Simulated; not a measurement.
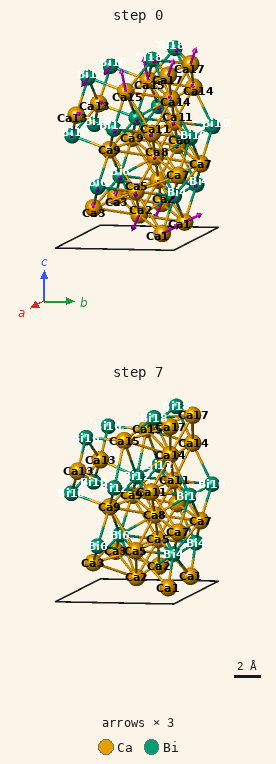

The structure of a slab of composition Ca2Bi (cut from the I4/mmm phase) before (top) and after (bottom) a relaxation, at one scale. The purple arrows give the displacements, magnified 3 times.

A ball-and-stick model of the 2 × 1 repeat of the cell, outlined in the plane, without the vacuum (origin shifted), seen slightly off an axis.

The slab is the (1 0 1) face of Ca2Bi.

Computed with an electronic-structure code, DFT PBE, scalar-relativistic, plane waves, PAW. (plane-wave cutoff 420 eV; k-point mesh 8 × 4 × 1; occupations gaussian; smearing width 0.1 eV; no spin polarisation; dipole correction; atoms relaxed in a fixed cell; force threshold 0.02 eV/Å; at most 60 steps)

Q: Summarise the run.

A: Over 6 accepted moves (7 points after the start) the energy falls by 0.924 eV per cell of the calculation. Largest force component: 0.81 eV/Å at the start, 0.0086 eV/Å at the end. The line search rejected the trial step at point 5 of the run, counted from 0. The largest move relative to the layer's centre is that of Ca15, 0.63 Å at 13° to the normal (+c side). Largest moves by element: Ca 0.63 Å, Bi 0.33 Å. The cell doesn't change. Near-neighbour distances that change, for instance: Ca11–Ca15 3.829 → 4.486 Å, Bi12–Ca15 3.496 → 4.077 Å, Ca1–Ca2 3.829 → 4.296 Å, Ca14–Ca17 3.439 → 3.758 Å. Among the angles between lasting bonds that change: Ca15–Bi18–Ca17 128.9° → 150.0°, Ca14–Bi16–Ca15 133.7° → 154.1°, Bi16–Ca15–Ca17 140.6° → 160.1°.

The PBE relaxation behind this (18 atoms in its input) took 15 min (wall time) on 4 threads of Arm Neoverse V2, with a peak memory of 4.1 GiB. Launch command: `dft run input.yaml --threads 4 --pin off --max-ram 10240MiB --backend cpu --events-out ev --progress --plain --runs-dir out`. The host was shared with other jobs. The program was a development build.
